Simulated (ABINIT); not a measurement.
Run report: BaZrO$_{3}$, effective mass calculation (part 1 of 3)

- system: BaZrO$_{3}$ (Pm-3m, 5 atoms in the cell)
- method: Kohn-Sham DFT of a periodic cell, LDA, PseudoDojo NC SR LDA v0.4.1 standard, no spin polarisation (ABINIT 10.8.3)

The structure derives from an entry of the Crystallography Open Database.

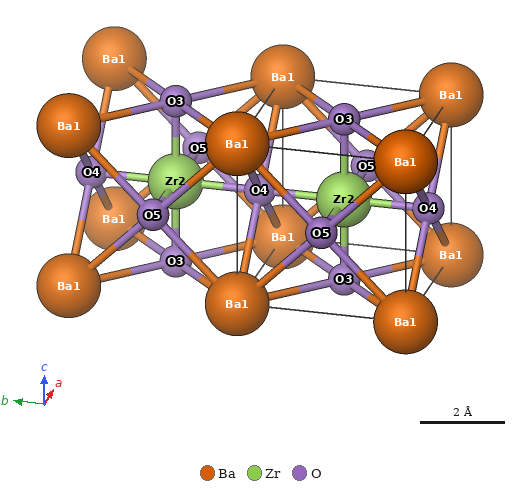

*The input geometry (ball-and-stick view of the cell of the calculation, repeated 1 × 2 × 1, seen at an oblique angle; atoms are numbered from 1 in the order of the input). An atom can appear more than once, as a periodic image.*

Key numbers

| quantity | value |
| --- | --- |
| outcome | converged |
| space group (tolerance 0.01 Å) | Pm-3m (221) |
| electrons treated | 40 |
| free energy | −3503.7529 eV |
| Fermi energy | 6.064 eV |
| pressure | −6.02 GPa |
| largest force (length of the vector) | under 0.001 eV/Å |
| hardware | 1 thread of Arm Neoverse V1, 112 GiB of memory available, shared host |
| wall time | 87 s |
| peak memory | 0.57 GiB |

Notes

Points of doubt noted for this run: cutoff too low for stress; dojo041 ba apart from other sets; mesh point may not be the band extremum. The cell is under a tension of 6.0 GPa at this level, so it is not at its volume of zero pressure.

Input
```
ndtset 3

pp_dirpath "./"
pseudos "Ba.upf, Zr.upf, O.upf"

acell 7.9204846952 7.9204846952 7.9204846952
rprim
     1.0000000000     0.0000000000     0.0000000000
     0.0000000000     1.0000000000     0.0000000000
     0.0000000000     0.0000000000     1.0000000000
ntypat 3
znucl 56 40 8
natom 5
typat 1 2 3 3 3
xred
            0.0            0.0            0.0
            1/2            1/2            1/2
            1/2            1/2            0.0
            1/2            0.0            1/2
            0.0            1/2            1/2

ecut 35.0

ixc 7

occopt 1

nstep 80
diemac 6.0

iomode 3
prteig 0
prtebands 0

kptopt1 1
ngkpt1 4 4 4
nshiftk1 1
shiftk1 0.0 0.0 0.0
nband1 20
tolvrs1 1.0e-14
prtden1 1
prtwf1 0

kptopt2 0
nkpt2 2
kpt2
  1/2 1/2 1/2
  0.0 0.0 0.0
istwfk2 2*1
nband2 28
getden2 1
kptopt3 0
nkpt3 2
kpt3
  1/2 1/2 1/2
  0.0 0.0 0.0
istwfk3 2*1
nband3 28
getden3 1

iscf2 -2
nbdbuf2 2
tolwfr2 1.0e-20
nstep2 200

iscf3 -3
getwfk3 2
rfelfd3 2
rfdir3 1 1 1
nqpt3 1
qpt3 0.0 0.0 0.0
tolwfr3 1.0e-20
nbdbuf3 2
nstep3 200
efmas3 1
efmas_bands3 18 20 21 23
efmas_calc_dirs3 1
efmas_n_dirs3 5
efmas_dirs3
  1 0 0
  0 1 0
  0 0 1
  1 1 0
  1 1 1
efmas_ntheta3 100
prtwf3 0
prtden3 0
prtpot3 0
```

Run as:
```bash
abinit run.abi > log 2>&1
```

What the program printed
```
.Version 10.8.3 of ABINIT
 DATASET    1 : space group Pm -3 m (#221); Bravais cP (primitive cubic)
================================================================================
 Values of the parameters that define the memory need for DATASET  1.
     intxc =       0    ionmov =       0      iscf =       7    lmnmax =       6
     lnmax =       6     mgfft =      45  mpssoang =       3    mqgrid =    3001
     natom =       5  nloc_mem =       1    nspden =       1   nspinor =       1
    nsppol =       1      nsym =      48    n1xccc =    2501    ntypat =       3
    occopt =       1   xclevel =       1
       mpw =        4943          nfft =       91125          nkpt =          10
================================================================================
================================================================================

 DATASET    2 : space group Pm -3 m (#221); Bravais cP (primitive cubic)
================================================================================
 Values of the parameters that define the memory need for DATASET  2.
     intxc =       0    ionmov =       0      iscf =      -2    lmnmax =       6
     lnmax =       6     mgfft =      45  mpssoang =       3    mqgrid =    3001
     natom =       5  nloc_mem =       1    nspden =       1   nspinor =       1
    nsppol =       1      nsym =      48    n1xccc =    2501    ntypat =       3
    occopt =       1   xclevel =       1
       mpw =        4945          nfft =       91125          nkpt =           2
================================================================================
================================================================================

 DATASET    3 : space group Pm -3 m (#221); Bravais cP (primitive cubic)
================================================================================
 Values of the parameters that define the memory need for DATASET  3 (RF).
     intxc =       0      iscf =      -3    lmnmax =      18     lnmax =       6
     mgfft =      45  mpssoang =       3    mqgrid =    3001     natom =       5
  nloc_mem =       1    nspden =       1   nspinor =       1    nsppol =       1
      nsym =      48    n1xccc =    2501    ntypat =       3    occopt =       1
   xclevel =       1
      nfft =       91125          nkpt =           2
================================================================================
================================================================================

--------------------------------------------------------------------------------
------------- Echo of variables that govern the present computation ------------
--------------------------------------------------------------------------------
 -outvars: echo values of preprocessed input variables --------
            acell      7.9204846952E+00  7.9204846952E+00  7.9204846952E+00 Bohr
              amu      1.37327000E+02  9.12240000E+01  1.59994000E+01
           diemac      6.00000000E+00
             ecut      3.50000000E+01 Hartree
           getden1          0
           getden2          1
           getden3          1
           getwfk1          0
           getwfk2          0
           getwfk3          2
             iscf1          7
             iscf2         -2
             iscf3         -3
              ixc           7
           jdtset        1    2    3
           kptopt1          1
           kptopt2          0
           kptopt3          0
         kptrlatt        4    0    0      0    4    0      0    0    4
          kptrlen1     3.16819388E+01
          kptrlen2     3.00000000E+01
          kptrlen3     3.00000000E+01
            natom           5
            nband1         20
            nband2         28
            nband3         28
           nbdbuf1          0
           nbdbuf2          2
           nbdbuf3          2
           ndtset           3
            ngfft          45      45      45
             nkpt1         10
             nkpt2          2
             nkpt3          2
             nqpt1          0
             nqpt2          0
             nqpt3          1
            nstep1         80
            nstep2        200
            nstep3        200
             nsym          48
           ntypat           3
        optdriver1          0
        optdriver2          0
        optdriver3          1
           prtden1          1
           prtden2          1
           prtden3          0
        prtebands           0
           prteig           0
            prtwf1          0
            prtwf2          1
            prtwf3          0
           rfelfd1          0
           rfelfd2          0
           rfelfd3          2
           shiftk1     0.00000000E+00  0.00000000E+00  0.00000000E+00
           shiftk2     5.00000000E-01  5.00000000E-01  5.00000000E-01
           shiftk3     5.00000000E-01  5.00000000E-01  5.00000000E-01
          spgroup         221
           tolvrs1     1.00000000E-14
           tolvrs2     0.00000000E+00
           tolvrs3     0.00000000E+00
           tolwfr1     0.00000000E+00
           tolwfr2     1.00000000E-20
           tolwfr3     1.00000000E-20
            typat      1  2  3  3  3
           useylm1          0
           useylm2          0
           useylm3          1
           xangst      0.0000000000E+00  0.0000000000E+00  0.0000000000E+00
                       2.0956699986E+00  2.0956699986E+00  2.0956699986E+00
                       2.0956699986E+00  2.0956699986E+00  0.0000000000E+00
                       2.0956699986E+00  0.0000000000E+00  2.0956699986E+00
                       0.0000000000E+00  2.0956699986E+00  2.0956699986E+00
            xcart      0.0000000000E+00  0.0000000000E+00  0.0000000000E+00
                       3.9602423476E+00  3.9602423476E+00  3.9602423476E+00
                       3.9602423476E+00  3.9602423476E+00  0.0000000000E+00
                       3.9602423476E+00  0.0000000000E+00  3.9602423476E+00
                       0.0000000000E+00  3.9602423476E+00  3.9602423476E+00
             xred      0.0000000000E+00  0.0000000000E+00  0.0000000000E+00
                       5.0000000000E-01  5.0000000000E-01  5.0000000000E-01
                       5.0000000000E-01  5.0000000000E-01  0.0000000000E+00
                       5.0000000000E-01  0.0000000000E+00  5.0000000000E-01
                       0.0000000000E+00  5.0000000000E-01  5.0000000000E-01
            znucl       56.00000   40.00000    8.00000

================================================================================

 chkinp: Checking input parameters for consistency, jdtset=   1.

 chkinp: Checking input parameters for consistency, jdtset=   2.

 chkinp: Checking input parameters for consistency, jdtset=   3.

================================================================================
== DATASET  1 ==================================================================

--- !DatasetInfo
iteration_state: {dtset: 1, }
dimensions: {natom: 5, nkpt: 10, mband: 20, nsppol: 1, nspinor: 1, nspden: 1, mpw: 4943, }
cutoff_energies: {ecut:  35.0, pawecutdg:  -1.0, }
electrons: {nelect:   4.00000000E+01, charge:   0.00000000E+00, occopt:   1.00000000E+00, tsmear:   1.00000000E-02, }
meta: {optdriver: 0, ionmov: 0, optcell: 0, iscf: 7, paral_kgb: 0, }
...

 Exchange-correlation functional for the present dataset will be:
  LDA: Perdew-Wang 92 LSD fit to Ceperley-Alder data - ixc=7
  J.P.Perdew and Y.Wang, PRB 45, 13244 (1992)

 Real(R)+Recip(G) space primitive vectors, cartesian coordinates (Bohr,Bohr^-1):
 R(1)=  7.9204847  0.0000000  0.0000000  G(1)=  0.1262549  0.0000000  0.0000000
 R(2)=  0.0000000  7.9204847  0.0000000  G(2)=  0.0000000  0.1262549  0.0000000
 R(3)=  0.0000000  0.0000000  7.9204847  G(3)=  0.0000000  0.0000000  0.1262549
 Unit cell volume ucvol=  4.9688430E+02 bohr^3
 Angles (23,13,12)=  9.00000000E+01  9.00000000E+01  9.00000000E+01 degrees

 getcut: wavevector=  0.0000  0.0000  0.0000  ngfft=  45  45  45
         ecut(hartree)=     35.000   => boxcut(ratio)=   2.08594

--- Pseudopotential description ------------------------------------------------
- pspini: atom type   1  psp file is ./Ba.upf
  56.00000  10.00000  180309                  znucl, zion, pspdat
12 -1012 2 -1 1912                            pspcod,pspxc,lmax,lloc,mmax
     nproj     2     2     2

- pspini: atom type   2  psp file is ./Zr.upf
  40.00000  12.00000  180309                  znucl, zion, pspdat
12 -1012 2 -1 1584                            pspcod,pspxc,lmax,lloc,mmax
     nproj     2     2     2

- pspini: atom type   3  psp file is ./O.upf
   8.00000   6.00000  201201                  znucl, zion, pspdat
12 -1012 2 -1 926                             pspcod,pspxc,lmax,lloc,mmax
     nproj     2     2     1

   2.54614533E+03                                ecore*ucvol(ha*bohr**3)
--------------------------------------------------------------------------------

================================================================================

--- !BeginCycle
iteration_state: {dtset: 1, }
solver: {iscf: 7, nstep: 80, nline: 4, wfoptalg: 0, }
tolerances: {tolvrs: 1.00E-14, }
...

     iter   Etot(hartree)      deltaE(h)  residm     vres2
 ETOT  1  -128.28212966354    -1.283E+02 2.099E-01 6.141E+02
 ETOT  2  -128.55837829617    -2.762E-01 4.971E-03 4.878E+02
 ETOT  3  -128.71978173821    -1.614E-01 2.468E-01 1.252E+02
 ETOT  4  -128.75953431591    -3.975E-02 4.777E-03 3.138E+00
 ETOT  5  -128.76009247397    -5.582E-04 6.851E-04 1.507E+00
 ETOT  6  -128.76053528301    -4.428E-04 1.360E-05 2.118E-02
 ETOT  7  -128.76054231313    -7.030E-06 1.308E-06 1.930E-03
 ETOT  8  -128.76054252289    -2.098E-07 1.284E-07 6.360E-04
 ETOT  9  -128.76054271050    -1.876E-07 1.712E-08 6.121E-05
 ETOT 10  -128.76054272828    -1.778E-08 1.955E-09 1.832E-07
 ETOT 11  -128.76054272838    -1.033E-10 2.608E-10 5.783E-08
 ETOT 12  -128.76054272840    -1.836E-11 2.629E-11 6.877E-10
 ETOT 13  -128.76054272841    -4.604E-12 2.919E-12 1.090E-10
 ETOT 14  -128.76054272840     1.648E-12 1.939E-13 6.394E-12
 ETOT 15  -128.76054272840     1.194E-12 3.099E-14 9.097E-15

 At SCF step   15       vres2   =  9.10E-15 < tolvrs=  1.00E-14 =>converged.

 Cartesian components of stress tensor (hartree/bohr^3)
  sigma(1 1)=  2.04668863E-04  sigma(3 2)=  0.00000000E+00
  sigma(2 2)=  2.04668863E-04  sigma(3 1)=  0.00000000E+00
  sigma(3 3)=  2.04668863E-04  sigma(2 1)=  0.00000000E+00

--- !ResultsGS
iteration_state: {dtset: 1, }
comment   : Summary of ground state results
lattice_vectors:
- [  7.9204847,   0.0000000,   0.0000000, ]
- [  0.0000000,   7.9204847,   0.0000000, ]
- [  0.0000000,   0.0000000,   7.9204847, ]
lattice_lengths: [   7.92048,    7.92048,    7.92048, ]
lattice_angles: [ 90.000,  90.000,  90.000, ] # degrees, (23, 13, 12)
lattice_volume:   4.9688430E+02
convergence: {deltae:  1.194E-12, res2:  9.097E-15, residm:  3.099E-14, diffor: null, }
etotal    :  -1.28760543E+02
entropy   :   0.00000000E+00
fermie    :   2.22835749E-01
cartesian_stress_tensor: # hartree/bohr^3
- [  2.04668863E-04,   0.00000000E+00,   0.00000000E+00, ]
- [  0.00000000E+00,   2.04668863E-04,   0.00000000E+00, ]
- [  0.00000000E+00,   0.00000000E+00,   2.04668863E-04, ]
pressure_GPa:  -6.0216E+00
xred      :
- [  0.0000E+00,   0.0000E+00,   0.0000E+00, Ba]
- [  5.0000E-01,   5.0000E-01,   5.0000E-01, Zr]
- [  5.0000E-01,   5.0000E-01,   0.0000E+00,  O]
- [  5.0000E-01,   0.0000E+00,   5.0000E-01,  O]
- [  0.0000E+00,   5.0000E-01,   5.0000E-01,  O]
cartesian_forces: # hartree/bohr
- [ -0.00000000E+00,  -0.00000000E+00,  -0.00000000E+00, ]
- [ -0.00000000E+00,  -0.00000000E+00,  -0.00000000E+00, ]
- [ -0.00000000E+00,  -0.00000000E+00,  -0.00000000E+00, ]
- [ -0.00000000E+00,  -0.00000000E+00,  -0.00000000E+00, ]
- [ -0.00000000E+00,  -0.00000000E+00,  -0.00000000E+00, ]
force_length_stats: {min:   0.00000000E+00, max:   0.00000000E+00, mean:   0.00000000E+00, }
...
```
